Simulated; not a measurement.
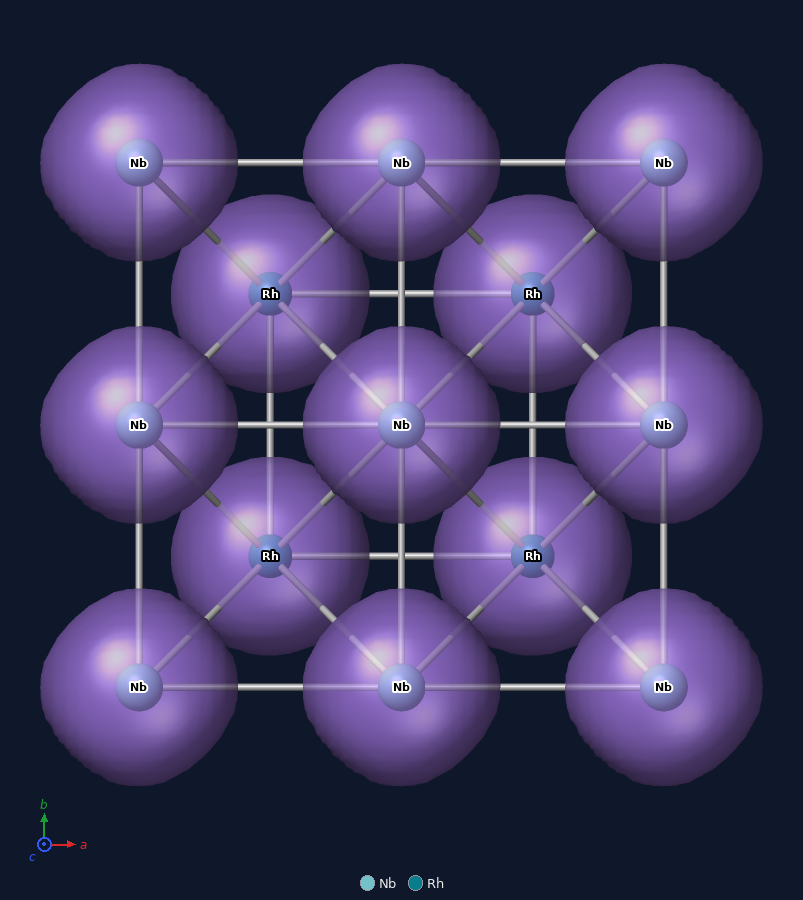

NbRh. Isosurface of the valence pseudo-density at 0.5 e/Å³ (purple), seen along the c axis. Sticks mark near contacts.

Space group P4/mmm; computed without spin polarisation.

Method: DFT PBE, scalar-relativistic, plane waves, PAW.

The density is the valence pseudo-density of a PAW calculation; it isn't the true density close to the nuclei.

Input file:

```
crystal:
  lattice:
    - [2.8630154168, 0.0, 0.0]
    - [0.0, 2.8630154168, 0.0]
    - [0.0, 0.0, 3.8735867343]
  atoms:
    - { symbol: Nb, position: [0.0, 0.0, 0.0] }
    - { symbol: Rh, position: [0.5, 0.5, 0.5] }
basis:
  ecutwfc: 420
kpoints:
  mp_grid: { grid: [12, 12, 9] }
hamiltonian:
  xc: pbe
scf:
  occupations: { method: gaussian, width: 0.1 }
output:
  forces: true
  stress: true
  eigenvalues: true
  write_density: true
  write_potential: true
  elf: true
  volumetric_format: npy
```

Launched as:

```sh
dft run input.yaml --threads 1 --pin off --max-ram 3072MiB --backend cpu --events-out ev --progress --plain --runs-dir out
```

Below, planes, directions and counts refer to the conventional cell (a = 2.86 Å, b = 2.86 Å, c = 3.87 Å, α = 90.00°, β = 90.00°, γ = 90.00°).

How is the density connected at this value?

Answer. At this value the density breaks into separate islands; it holds about 80 % of the electrons treated as valence (semicore included). It bridges none of the near contacts. It is pinched off along the sampled Nb–Rh (2.80 Å), Nb–Nb (2.86 Å) and Rh–Rh (2.86 Å) contacts. On the grid the lowest density along these lines, outside the cores, is 0.31 e/Å³ (Nb–Rh, 2.80 Å), 0.3 e/Å³ (Nb–Nb, 2.86 Å) and 0.3 e/Å³ (Rh–Rh, 2.86 Å).

Does the calculation make it a metal, or give it a gap?

Answer. It has no gap at the Fermi level in this calculation.

Time and hardware: a run of the PBE single point behind this (2 atoms in its input) took 3.4 s on one thread of Intel Xeon Platinum 8488C (Sapphire Rapids), with a peak memory of 0.42 GiB. The host was shared, and the program was a development build.
